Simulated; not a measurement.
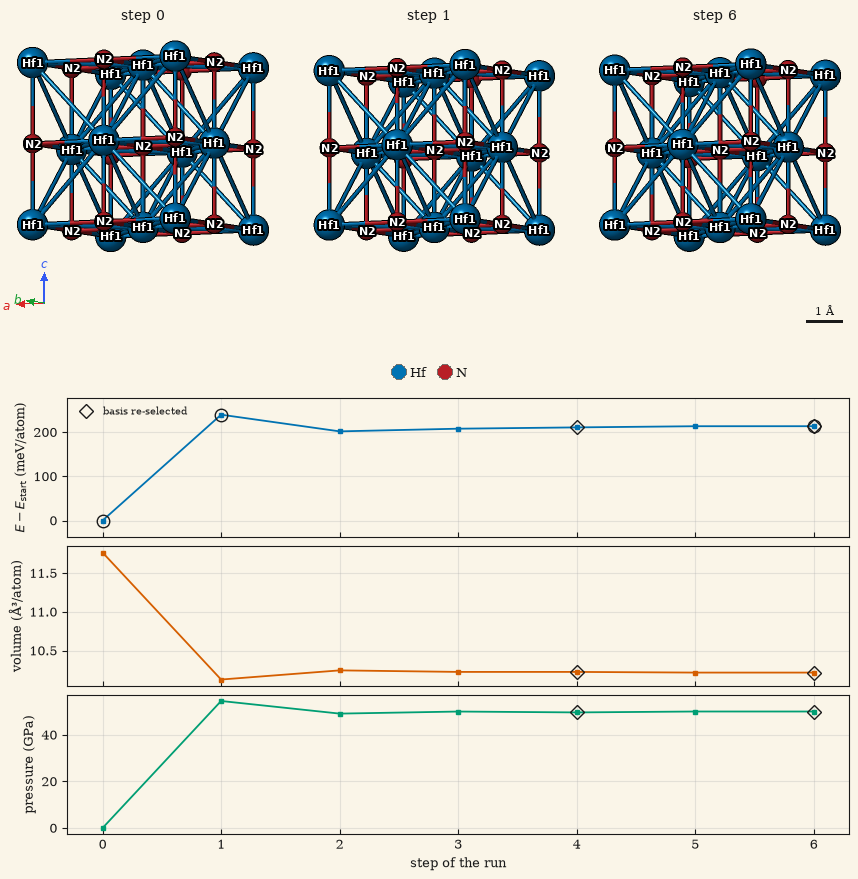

Frames of a relaxation of a crystal of HfN (set up in Fm-3m), marked on the history of the run. The picture is a ball-and-stick view of the conventional cell (4 times the calculation's cell), seen from a free direction. Lengths and directions refer to the drawn axes.

Case: relaxed at 50 GPa.

Level of theory: DFT PBE, scalar-relativistic, plane waves, PAW. (plane-wave cutoff 420 eV; k-point mesh 16 × 16 × 16; occupations fermi dirac; smearing width 0.15 eV; target pressure 50 GPa; no spin polarisation; cell and atoms relaxed; force threshold 0.001 eV/Å; at most 60 steps)

Q: What happens along the run?

A: Over 4 accepted moves (6 points after the start) the energy rises by 214 meV per atom. With the target pressure of 50 GPa, the enthalpy E + pV changes by −270 meV per atom. All forces vanish by symmetry, so only the cell relaxes. The pressure goes from 0.00 to 50.00 GPa. The SCF was repeated twice at an unchanged geometry on a basis and grid sized afresh for the cell, which shifted the energy by 2.9 meV per atom at most. No atom moves by more than 0.005 Å relative to the cell. The drawn cell changes as follows: a = b = c 4.549 → 4.340 Å (−4.6 %); the volume changes by −13.2 %. Some distances before and after: Hf1–Hf1 3.216 → 3.069 Å, Hf1–N2 2.274 → 2.170 Å. The space group stays Fm-3m (No. 225). Energy changes below include the shifts from bases selected anew. From step 0 to 1: volume −13.9 %, energy +240 meV per atom. From step 1 to 6: volume +0.9 %, energy −26.1 meV per atom.

Time and hardware: the PBE cell relaxation behind this (2 atoms in its input) took 30 s on one thread of Intel Xeon Platinum 8259CL (Skylake/Cascade Lake), with a peak memory of 0.44 GiB. The command was `dft run input.yaml --threads 1 --pin off --max-ram 3072MiB --backend cpu --events-out ev --progress --plain --runs-dir out`. The host was shared, so the time is rough. The program was a development build.
